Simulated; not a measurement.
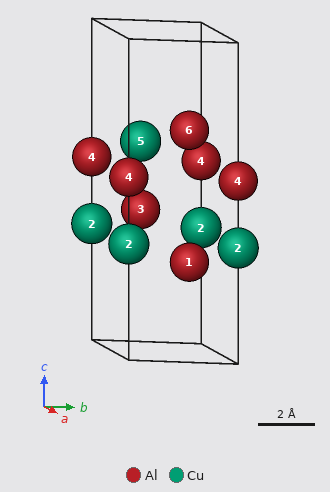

*The structure as given in the input (spheres-only view of the cell of the calculation, with the vacuum cut short, seen slightly off an axis; atoms are numbered from 1 in the order of the input). An atom can appear more than once, as a periodic image.*

## Single-point calculation, with input and output: Al2Cu

- system: Al2Cu (slab, 6 atoms in the cell)
- method: DFT PBE+D3(BJ), scalar-relativistic, plane waves, PAW, PAW set soft_1, no spin polarisation

The structure derives from a Materials Project entry. Figures and captions count atoms from 1; the log counts them from 0 in places.

The program's output:
```
Warning: 4 symmetry operations that the atoms keep within the bar at which the run's group was sought (crystal.symmetry.tolerance 1.0e-5, or twice it) were not taken beside the 2 unitary ones that the detection took (of a slab, those that keep its plane). If the more symmetric cell is meant, write the vectors of crystal.lattice to more decimals, or, with the positions in fractional coordinates, give it by lengths and angles (which lays the cell in the standard orientation, to which the deck's other Cartesian keys then refer), with the lengths that are meant to be equal typed equal, the angles likewise, and each angle that the symmetry fixes typed at its exact value (of a frozen-density pass: in the run whose state it reads). The detection then takes those 4 too, where the atoms keep them as a group. The lattice (crystal.lattice as typed, or as saved on a frozen-density pass laid at its state's geometry) misses each of them by more than the tolerance, the farthest off changing a squared length by the fraction 3.8e-5. The run does not impose them: its cell is that one, or, where this deck is also told that its lattice was moved onto its group, that cell laid onto the operations that were taken. If the cell is strained on purpose, what lies past the tolerance is rightly left out.
Engine: dft, x86_64-unknown-linux-gnu
Pseudopotentials: kind: paw
Pseudopotential: Al, paw, valence charge 3, recommended cutoff 420 eV (normal), [file]
Pseudopotential: Cu, paw, valence charge 19, recommended cutoff 420 eV (normal), [file]
Functional definition: PBE
  parameter kappa = 0.804
  parameter beta = 0.06672455060314922
  exchange = pbe_x(kappa = kappa, mu = beta*pi^2/3)
  correlation = pbe_c(beta = beta)
Crystal: 6 atoms, lattice volume = 308.422 Å³
Basis set: ecut = 420 eV, 6049 PW (Γ), exchange–correlation on 54×54×300 points (8 copies of the dense FFT grid, shifted against one another)
Bands: 31, of which v1, the nominal top of the filled ones, is band 25 counted from 1 (24 counted from 0)
Symmetry: 2 space group operations
Space group: Cm (ITA 8), of the structure as read, at distance tolerance 3.4e-5 Å
k-points: 25 of 81 (time reversal used)
Non-local potential: Al, projectors of the file, l = 0: 2, l = 1: 2, l = 2: 1
Non-local potential: Cu, projectors of the file, l = 0: 3, l = 1: 2, l = 2: 3, l = 3: 1
PAW form: soft (Blöchl's): semilocal exchange-correlation on the pseudo side does not see the compensation charge
PAW one-centre angular grid: Al, 110 points (default); XC on 64 Gauss nodes
PAW one-centre angular grid: Cu, 590 points (default); XC on 64 Gauss nodes
Initial density: superposition of atomic densities (neutral atoms: chi_scale 0, normalization atom)
Initial wavefunctions: pseudopotential atomic-orbital guess
Functional: x = pbe(κ = 0.804, μ = 0.2195149727645171), c = pbe(β = 0.06672455060314922)
SCF iter   1: F=—  HF=-15405.539190 eV  |F-HF|=—  |Δ(HF+E_count)|=         —  Δρ=1.37e-1  dr2=4.04e1  ethr=3.10e-3  p=0.000 e·Å  D=2.28e-6 V/Å  ΔV_dip=-0.00 eV  dr2_dipole=2.63e-3  V_vac-E_F(+/−)=5.89/5.89 eV  ⟨swp⟩=11.0  Hψ=4556  notcnv=0
efield: sawtooth ramp at fractional position 0.7743 (placed from the atoms, in the widest stretch of the axis that holds none; the zero of the levels goes with the place), width 0.0400; the density the first Hamiltonian is built on has a dipole p = 0.000 e·Å; the dipole correction subtracts the counter field D = 2.28e-6 V/Å, which shifts the + side's vacuum level by -0.00 eV against the − side's; the planar-averaged density in the ramp window peaks in size at 5.3e-6 e/Å³
preconditioner: auto → LDOS  [metal: Δε(μ)=0.079 eV  Ē_g=5.675 eV  σ=0.100 eV  W_gap=0.42  n_scr=56 (ndim 8)  ℏωp=12.3 eV  f_vac=0.594  D(μ)=4.01/eV (n_scr^D=10)  β→1.0]
SCF iter   2: F=—  HF=-15410.688487 eV  |F-HF|=—  |Δ(HF+E_count)|=    5.15e0  Δρ=1.48e-1  dr2=3.30e1  ethr=3.10e-3  p=-0.016 e·Å  D=-9.30e-3 V/Å  ΔV_dip=0.20 eV  dr2_dipole=2.30e-2  V_vac-E_F(+/−)=3.91/3.70 eV  ⟨swp⟩=4.0  Hψ=2800  notcnv=0  defer=28
SCF iter   3: F=—  HF=-15401.020915 eV  |F-HF|=—  |Δ(HF+E_count)|=    9.67e0  Δρ=3.97e-2  dr2=2.42e0  ethr=3.10e-3  p=-0.004 e·Å  D=-2.36e-3 V/Å  ΔV_dip=0.05 eV  dr2_dipole=1.13e-4  V_vac-E_F(+/−)=4.57/4.52 eV  ⟨swp⟩=3.3  Hψ=2132  notcnv=0  defer=33
SCF iter   4: F=—  HF=-15400.784310 eV  |F-HF|=—  |Δ(HF+E_count)|=   2.37e-1  Δρ=4.12e-3  dr2=1.24e-1  ethr=3.10e-3  p=-0.004 e·Å  D=-2.28e-3 V/Å  ΔV_dip=0.05 eV  dr2_dipole=1.01e-3  V_vac-E_F(+/−)=4.66/4.61 eV  ⟨swp⟩=2.0  Hψ=1435  notcnv=0  defer=33
SCF iter   5: F=—  HF=-15400.826409 eV  |F-HF|=—  |Δ(HF+E_count)|=   4.21e-2  Δρ=1.02e-2  dr2=1.93e-1  ethr=2.48e-4  p=-0.005 e·Å  D=-2.94e-3 V/Å  ΔV_dip=0.06 eV  dr2_dipole=2.86e-4  V_vac-E_F(+/−)=4.41/4.35 eV  ⟨swp⟩=2.1  Hψ=1485  notcnv=0  defer=33
SCF iter   6: F=—  HF=-15400.793309 eV  |F-HF|=—  |Δ(HF+E_count)|=   3.31e-2  Δρ=1.75e-3  dr2=8.93e-3  ethr=2.48e-4  p=-0.005 e·Å  D=-2.96e-3 V/Å  ΔV_dip=0.06 eV  dr2_dipole=1.22e-4  V_vac-E_F(+/−)=4.38/4.32 eV  ⟨swp⟩=2.0  Hψ=1229  notcnv=0  defer=33
SCF iter   7: F=—  HF=-15400.792745 eV  |F-HF|=—  |Δ(HF+E_count)|=   5.64e-4  Δρ=5.56e-4  dr2=1.17e-3  ethr=1.79e-5  p=-0.005 e·Å  D=-3.10e-3 V/Å  ΔV_dip=0.07 eV  dr2_dipole=2.07e-5  V_vac-E_F(+/−)=4.33/4.26 eV  ⟨swp⟩=2.2  Hψ=1288  notcnv=0  defer=33
SCF iter   8: F=—  HF=-15400.792654 eV  |F-HF|=—  |Δ(HF+E_count)|=   9.14e-5  Δρ=3.79e-4  dr2=3.14e-4  ethr=2.34e-6  p=-0.005 e·Å  D=-3.10e-3 V/Å  ΔV_dip=0.07 eV  dr2_dipole=6.41e-6  V_vac-E_F(+/−)=4.31/4.24 eV  ⟨swp⟩=2.0  Hψ=949  notcnv=0  defer=33
SCF iter   9: F=—  HF=-15400.792623 eV  |F-HF|=—  |Δ(HF+E_count)|=   3.07e-5  Δρ=5.35e-5  dr2=1.47e-5  ethr=6.28e-7  p=-0.005 e·Å  D=-3.12e-3 V/Å  ΔV_dip=0.07 eV  dr2_dipole=1.87e-6  V_vac-E_F(+/−)=4.31/4.24 eV  ⟨swp⟩=2.0  Hψ=977  notcnv=0  defer=33
SCF iter  10: F=—  HF=-15400.792629 eV  |F-HF|=—  |Δ(HF+E_count)|=   5.51e-6  Δρ=2.45e-5  dr2=2.17e-6  ethr=2.95e-8  p=-0.005 e·Å  D=-3.13e-3 V/Å  ΔV_dip=0.07 eV  dr2_dipole=2.88e-7  V_vac-E_F(+/−)=4.31/4.24 eV  ⟨swp⟩=2.0  Hψ=1200  notcnv=0  defer=33
SCF iter  11: F=—  HF=-15400.792629 eV  |F-HF|=—  |Δ(HF+E_count)|=   1.97e-7  Δρ=7.29e-6  dr2=3.83e-7  ethr=4.34e-9  p=-0.005 e·Å  D=-3.14e-3 V/Å  ΔV_dip=0.07 eV  dr2_dipole=9.14e-8  V_vac-E_F(+/−)=4.31/4.24 eV  ⟨swp⟩=2.2  Hψ=1093  notcnv=0  defer=33
SCF iter  12: F=-15400.792629 eV  HF=-15400.792629 eV  |F-HF|=5.30e-8  |Δ(HF+E_count)|=   1.82e-8  Δρ=3.28e-6  dr2=7.77e-8  ethr=2.00e-10  p=-0.005 e·Å  D=-3.14e-3 V/Å  ΔV_dip=0.07 eV  dr2_dipole=2.09e-8  V_vac-E_F(+/−)=4.31/4.24 eV  ⟨swp⟩=15.1  Hψ=3961  notcnv=0
SCF 1 converged in 12 iterations: F = -15400.792629 eV  dr2 = 7.77e-8
  greatest PAW one-centre occupation: 0.999 electrons in one spin orbital (limit 2), on the Cu atom at site 1 (counted from 0), in its partial waves of l = 0
```

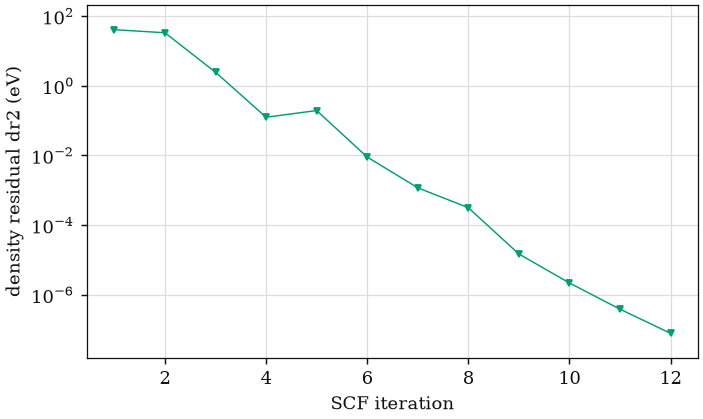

*Convergence of the self-consistent field: density residual dr2 against the SCF iteration.*

The residual falls almost steadily, with no more than small rises.

```
SCF converged after 12 iterations
Free energy (F): -15400.792629 eV
Harris-Foulkes:  -15400.792629 eV  (|F-HF|=5.30e-8)
Internal energy: -15400.763980 eV  (E = F + TS)
E sigma→0 (E₀):  -15400.778304 eV
Entropy (-TS):   -0.028649 eV (-4.775 meV/atom)
Fermi energy:    -0.104661 eV
Dipole field:    D = -0.003298 V/Å  (p = -0.005620 e·Å, saw-weighted, corrected)
Work function:   Φ+ = 4.3080 eV   Φ− = 4.2359 eV
Levels:          The Fermi level and band energies are counted from a zero that moves with the ramp; work functions are not
--- Per-component energies (eV) ---
  E_band       = -1440.360242
  E_kinetic    = 614.188760
  E_local      = -43088.666748  (includes V_loc(G=0)·N_el)
  E_nonlocal   = 1804.901434
  E_hartree    = 20502.367006
  E_xc         = -287.722512
  E_vxc        = -293.322787  (∫ρ·V_xc dr)
  E_paw        = -5499.126944  (= ΣΔE_a)
  E_vpaw       = -1482.192894  (= ΣTr[D̂ρ^β])
  E_aug_tail   = 0.001903  (compensation charges beyond the density's cutoff)
  E_efield     = 0.000009  (sawtooth field / dipole correction)
  E_vefield    = 0.008159  (∫n·V_field dr)
  E_ewald      = 10554.840450
  E_disp       = -1.547338  (pairwise vdW)
  E_smearing   = -0.028649  (= −TS)
  E_closure    = 0.000000  (closes the sum)
  Σ components = -15400.792629   (vs F -15400.792629, Δ=0.00e0)
--- Forces (eV/Å), atoms counted from 1 ---
  atom   1  Al    -0.00010186    -0.00005881     0.26401077
  atom   2  Cu     0.00002150     0.00001241    -0.37174214
  atom   3  Al     0.00008743     0.00005048     0.10796730
  atom   4  Al     0.00000061     0.00000035    -0.00360825
  atom   5  Cu     0.00000092     0.00000053     0.00768480
  atom   6  Al    -0.00000830    -0.00000479    -0.00424432
  max |Σ_I F_I| component: 6.82e-5 eV/Å
--- Band table (eV; the first three rows and the last of 25) ---
  k-point 0: bands = ["-113.6583", "-113.6555", "-71.0417", "-71.0417", "-71.0351", "-71.0351", "-70.9564", "-70.9343", "-9.7694", "-8.1992", "-5.1755", "-4.3757", "-4.3757", "-4.3148", "-4.3148", "-3.7954", "-3.7685", "-3.7684", "-3.7048", "-3.7048", "-3.5221", "-1.4303", "1.2881", "1.2884", "1.5480", "2.4166", "2.4168", "3.4826", "3.5595", "3.5595", "3.6511"]
  k-point 1: bands = ["-113.6583", "-113.6555", "-71.0417", "-71.0417", "-71.0351", "-71.0351", "-70.9564", "-70.9343", "-9.6201", "-8.0482", "-5.1204", "-4.4417", "-4.3440", "-4.3390", "-4.2739", "-3.8656", "-3.7831", "-3.7686", "-3.7032", "-3.6980", "-3.3820", "-1.3221", "-0.0070", "0.6422", "1.3737", "1.6937", "2.0697", "2.4460", "3.6132", "3.6777", "3.7995"]
  k-point 2: bands = ["-113.6583", "-113.6555", "-71.0418", "-71.0417", "-71.0351", "-71.0351", "-70.9564", "-70.9343", "-9.1759", "-7.6002", "-5.0116", "-4.6377", "-4.3792", "-4.2600", "-4.1651", "-3.9806", "-3.8106", "-3.8058", "-3.6869", "-3.6592", "-3.0848", "-1.8710", "-0.9412", "-0.4045", "-0.2244", "1.1419", "1.6651", "1.8276", "3.2740", "3.6701", "4.2044"]
  k-point 24: bands = ["-113.6583", "-113.6555", "-71.0418", "-71.0417", "-71.0352", "-71.0351", "-70.9564", "-70.9343", "-7.0217", "-6.5383", "-5.4625", "-5.3726", "-4.4692", "-4.1556", "-4.1385", "-3.9124", "-3.8510", "-3.8046", "-3.7938", "-3.7191", "-3.6281", "-3.5445", "-2.1607", "-1.1286", "-0.8943", "-0.7965", "1.1457", "1.8284", "2.4825", "3.2963", "3.9519"]
```

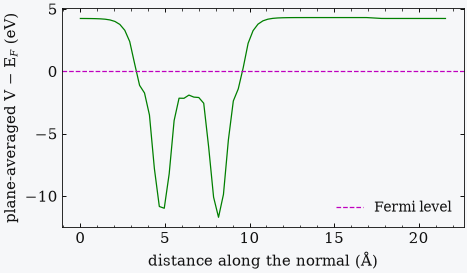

*Plane average of the electrostatic potential energy of an electron across the cell, from the Fermi level.*

The vacuum level lies 4.31 eV above the Fermi level on the upper side and 4.24 eV on the lower.

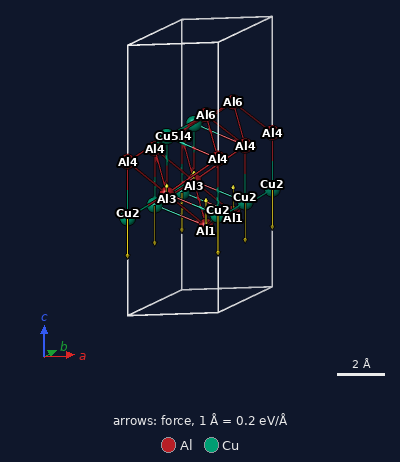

*Forces on the atoms as yellow arrows (ball-and-stick view of the 1 × 2 repeat of the cell, with the vacuum cut short, seen slightly off an axis; atoms are numbered from 1 in the order of the input); the smallest are left out.*

The largest act on Cu2 (0.37 eV/Å); Al1 (0.26 eV/Å). The geometry is not a stationary point of this energy.

The run was set up as follows.

The input:
```yaml
crystal:
  lattice:
    - [4.0349526503, 0.0, 0.0]
    - [2.0175432664, 3.4943328488, 0.0]
    - [0.0, 0.0, 21.8747112923]
  atoms:
    - { symbol: Al, position: [0.6666482332, 0.6666482332, 0.1828595562] }
    - { symbol: Cu, position: [0.9999778798, 0.9999778798, 0.2205115597] }
    - { symbol: Al, position: [0.3333075264, 0.3333075264, 0.2581635632] }
    - { symbol: Al, position: [0.9999799961, 0.9999799961, 0.3335902288] }
    - { symbol: Cu, position: [0.3333121117, 0.3333121117, 0.373490518] }
    - { symbol: Al, position: [0.6666444304, 0.6666444304, 0.4057064422] }
basis:
  ecutwfc: 420
kpoints:
  mp_grid: { grid: [9, 9, 1] }
hamiltonian:
  xc: pbe
  pseudopotentials: { kind: paw, paw: { folder: soft_1 } }
  dispersion: d3bj
scf:
  occupations: { method: gaussian, width: 0.1 }
output:
  forces: true
  eigenvalues: true
efield:
  axis: 3
  dipole_correction: true
  ramp_width: 0.04
```

Launched with:
```bash
dft run input.yaml --threads 1 --pin off --max-ram 3072MiB --backend cpu --events-out ev --progress --plain --runs-dir out
```

Results in brief:

```json
{"quantity": "outcome", "value": "converged"}
{"quantity": "electrons treated", "value": "50"}
{"quantity": "free energy", "value": "−15400.7926 eV"}
{"quantity": "work function, top face", "value": "4.31 eV"}
{"quantity": "work function, bottom face", "value": "4.24 eV"}
{"quantity": "Fermi energy", "value": "−0.105 eV"}
{"quantity": "gap on the k-point mesh", "value": "none (metallic)"}
{"quantity": "work function (upper face)", "value": "4.31 eV"}
{"quantity": "largest force (length of the vector)", "value": "0.372 eV/Å"}
{"quantity": "hardware", "value": "1 thread of Intel Xeon (Granite Rapids), 32 GiB of memory available, shared host"}
{"quantity": "wall time", "value": "13 s"}
{"quantity": "peak memory", "value": "0.57 GiB"}
```

Remarks:

The program warns: near-symmetries of the structure were not used.
